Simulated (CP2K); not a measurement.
## Energy of CsBr along an even scaling of the cell

System: CsBr (Pm-3m, 2 atoms in the cell).
Method: Kohn-Sham DFT of a periodic cell, PBEsol, GTH-PBE with UZH-TZVP basis, no spin polarisation (CP2K 2026.2).

The 6 runs differ only in the geometry, by an even scaling of the cell at fixed fractional positions. The structure derives from a Materials Project entry.

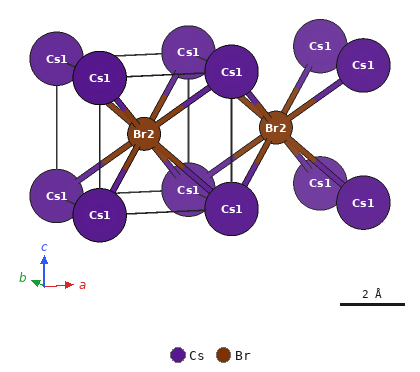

Figure 1. The structure of run 4 (ball-and-stick view of the cell of the calculation, repeated 2 × 1 × 1, seen slightly off an axis; atoms are numbered from 1 in the order of the input).

## Input of run 4
```
&GLOBAL
  PROJECT csbr_eos
  RUN_TYPE ENERGY_FORCE
  PRINT_LEVEL LOW
&END GLOBAL
&FORCE_EVAL
  METHOD QS
  STRESS_TENSOR ANALYTICAL
  &DFT
    BASIS_SET_FILE_NAME BASIS_MOLOPT_UZH
    POTENTIAL_FILE_NAME POTENTIAL_UZH
    WFN_RESTART_FILE_NAME previous-RESTART.kp
    &MGRID
      CUTOFF 450
      REL_CUTOFF 60
      NGRIDS 5
    &END MGRID
    &QS
      METHOD GPW
      EPS_DEFAULT 1.0E-10
    &END QS
    &KPOINTS
      SCHEME MONKHORST-PACK 6 6 6
      GAMMA_CENTERED T
      SYMMETRY T
      SYMMETRY_BACKEND SPGLIB
    &END KPOINTS
    &SCF
      SCF_GUESS RESTART
      EPS_SCF 1.0E-6
      MAX_SCF 100
      ADDED_MOS 10
      CHOLESKY OFF
      EPS_EIGVAL 1.0E-7
      &DIAGONALIZATION ON
        ALGORITHM STANDARD
      &END DIAGONALIZATION
      &MIXING ON
        METHOD BROYDEN_MIXING
        ALPHA 0.4
        BETA 1.5
        NBUFFER 8
      &END MIXING
      &SMEAR ON
        METHOD FERMI_DIRAC
        ELECTRONIC_TEMPERATURE 300.56
      &END SMEAR
    &END SCF
    &XC
      &XC_FUNCTIONAL
        &GGA_X_PBE_SOL
        &END GGA_X_PBE_SOL
        &GGA_C_PBE_SOL
        &END GGA_C_PBE_SOL
      &END XC_FUNCTIONAL
    &END XC
    &PRINT
      &KPOINTS ON
      &END KPOINTS
      &MULLIKEN ON
      &END MULLIKEN
      &MO ON
        ENERGIES T
        OCCUPATION_NUMBERS T
        &EACH
          QS_SCF 0
        &END EACH
        ADD_LAST NUMERIC
      &END MO
    &END PRINT
  &END DFT
  &SUBSYS
    &CELL
      A 4.3542695596 0.0000000000 0.0000000000
      B 0.0000000000 4.3542695596 0.0000000000
      C 0.0000000000 0.0000000000 4.3542695596
      PERIODIC XYZ
    &END CELL
    &COORD
      SCALED
      Cs  0.0000000000 0.0000000000 0.0000000000
      Br  0.5000000000 0.5000000000 0.5000000000
    &END COORD
    &KIND Cs
      BASIS_SET TZVP-MOLOPT-PBE-GTH-q9
      POTENTIAL GTH-PBE-q9
    &END KIND
    &KIND Br
      BASIS_SET TZVP-MOLOPT-PBE-GTH-q7
      POTENTIAL GTH-PBE-q7
    &END KIND
    &PRINT
      &ATOMIC_COORDINATES ON
      &END ATOMIC_COORDINATES
      &CELL ON
      &END CELL
    &END PRINT
  &END SUBSYS
  &PRINT
    &FORCES ON
    &END FORCES
    &STRESS_TENSOR ON
    &END STRESS_TENSOR
  &END PRINT
&END FORCE_EVAL
```

Command:
```bash
OMP_NUM_THREADS=1 cp2k.psmp -i csbr_eos.inp -o csbr_eos.out
```

Run 5 differs from it as follows:
```diff
-      A 4.3542695596 0.0000000000 0.0000000000
-      B 0.0000000000 4.3542695596 0.0000000000
-      C 0.0000000000 0.0000000000 4.3542695596
+      A 4.3825448296 0.0000000000 0.0000000000
+      B 0.0000000000 4.3825448296 0.0000000000
+      C 0.0000000000 0.0000000000 4.3825448296
```

## Results, with one run withheld

| run | volume per atom (Å³) | free energy per atom, from the lowest run given (meV) | pressure (GPa) | gap on the mesh (eV) |
| --- | --- | --- | --- | --- |
| 1 | 38.040 | 2.59 | 0.62 | 4.38 |
| 2 | 38.850 | 0.42 | 0.25 | 4.30 |
| 3 | 39.659 | 0.00 | −0.08 | 4.23 |
| 4 | 41.278 | 3.60 | −0.61 | 4.08 |
| 5 | 42.087 | ? | ? | ? |
| 6 | 42.896 | 11.97 | −1.03 | 3.95 |

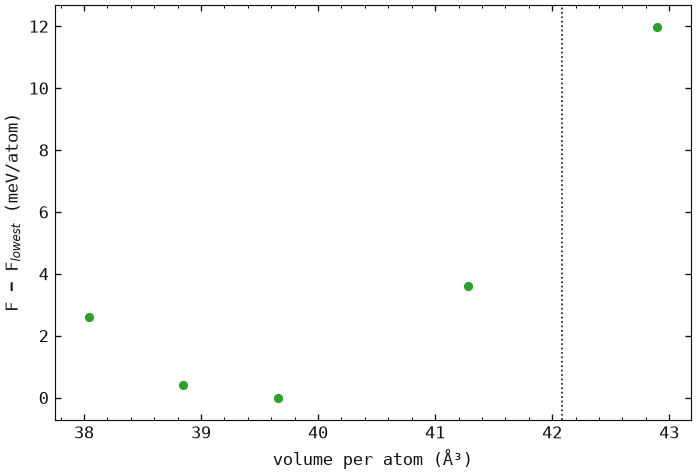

Figure 2. Free energy per atom of the runs given; the dotted line marks run 5.

What should run 5 give?

A cubic polynomial in V^(−2/3) (the Birch–Murnaghan form), fitted to the 5 runs given, misses them by under 0.01 meV per atom. With x = V^(−2/3) − 0.08538 Å⁻², it reads F = 0.4098 − 1013.5 x + 5.5897e+05 x² + 4.2054e+06 x³ (meV per atom). At run 5 it gives 7.26 meV per atom, and the run itself gives 7.26. The slope of the fit gives a pressure −dF/dV of −0.83 GPa there, and the run prints −0.83 GPa. The fit has its minimum at 39.460 Å³ per atom, where V d²F/dV² gives 15.3 GPa: the bulk modulus at this level, since symmetry fixes the shape and the positions. The gap on the mesh goes, without turning, from 4.38 eV in run 1 to 3.95 eV in run 6; run 5 has 4.01 eV. These are gaps of this functional on this mesh, which can miss the band edges; they aren't the measured gap.

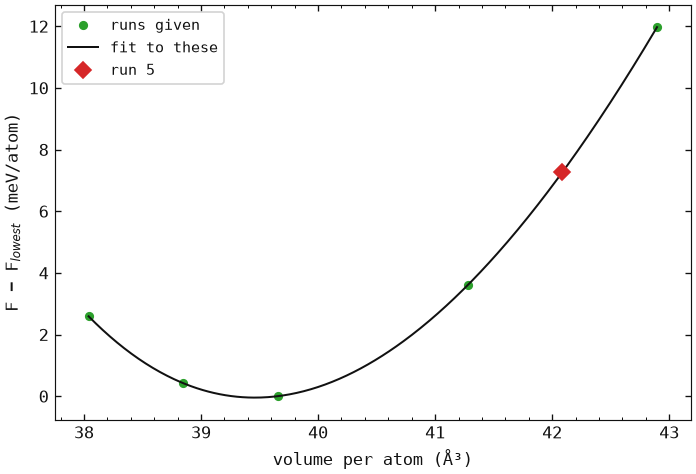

Figure 3. The fit and the withheld run.

## Some lines of the output (run 5)
```
[...]
 MO| Band gap:            0.263984 a.u.          7.183377 eV
 MO| Band gap:            0.232212 a.u.          6.318817 eV
 MO| Band gap:            0.201862 a.u.          5.492937 eV
 MO| Band gap:            0.272296 a.u.          7.409539 eV
 MO| Band gap:            0.232866 a.u.          6.336611 eV
 MO| Band gap:            0.212015 a.u.          5.769209 eV
 MO| Band gap:            0.226031 a.u.          6.150625 eV
 MO| Band gap:            0.208494 a.u.          5.673420 eV
 MO| Band gap:            0.197897 a.u.          5.385056 eV
 MO| Band gap:            0.298476 a.u.          8.121938 eV
 MO| Band gap:            0.210447 a.u.          5.726553 eV
 MO| Band gap:            0.188803 a.u.          5.137591 eV
 MO| Band gap:            0.237563 a.u.          6.464419 eV
 MO| Band gap:            0.173035 a.u.          4.708516 eV
```

Time and hardware: 6 timed runs behind this (PBEsol single point; inputs of 2 atoms) took 16 to 27 s of wall time each (median 19 s), on one thread of Intel Xeon Platinum 8259CL (Skylake/Cascade Lake). The hosts were shared with other jobs, which can slow a run.
